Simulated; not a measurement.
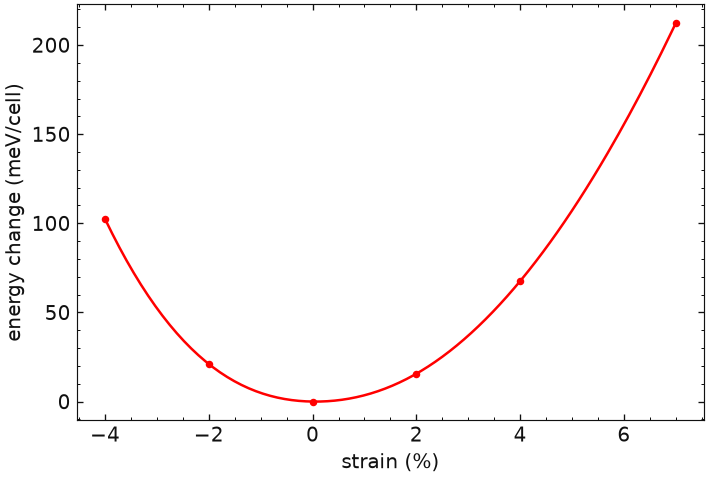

The plot gives the computed energy change against strain for MoS₂ (a slab or sheet, periodic in two directions).

Structure:
```yaml
crystal:
  lattice:
    - [3.13570, 0.00000, 0.00000]
    - [-1.56780, 2.71560, 0.00000]
    - [0.00000, 0.00000, 32.41160]
  atoms:
    - { symbol: S, position: [0.00000, 0.00000, 0.45038] }
    - { symbol: Mo, position: [0.66667, 0.33333, 0.50000] }
    - { symbol: S, position: [0.33333, 0.66667, 0.54962] }
```

Method: a free-standing sheet under strain in its plane, atoms relaxed at each strain, energy counts from the given unstrained cell, the sheet is isolated along c, plane waves with PAW datasets, Γ-centred k mesh. Level: PBE with D3(BJ), no spin polarisation.

wave cutoff 420 eV; k mesh 18×18×1; occupations Gaussian; smearing width 0.1 eV; boundary isolated; strain kind biaxial.

**Is the starting structure at a minimum along this coordinate?**

Yes: the energy rises on both sides of the starting structure, which is therefore a minimum along this path.

Caveats: xc potential rough in thin density.

The computed values:

| strain (%) | energy change (meV/cell) |
| --- | --- |
| −4 | 102 |
| −2 | 21 |
| 0 | 0 |
| 2 | 16 |
| 4 | 68 |
| 7 | 212 |

Wall time of the runs with 3 atoms in the input: PBE+D3(BJ) relaxation (5 runs), 20 to 31 s each on 2 threads of AMD EPYC 7R43 (Zen 3); PBE+D3(BJ) cell relaxation, 29 s on 2 threads of Arm Neoverse V1. Each time covers all that its run computed. The hosts were shared, so the times are rough. The program was a development build.
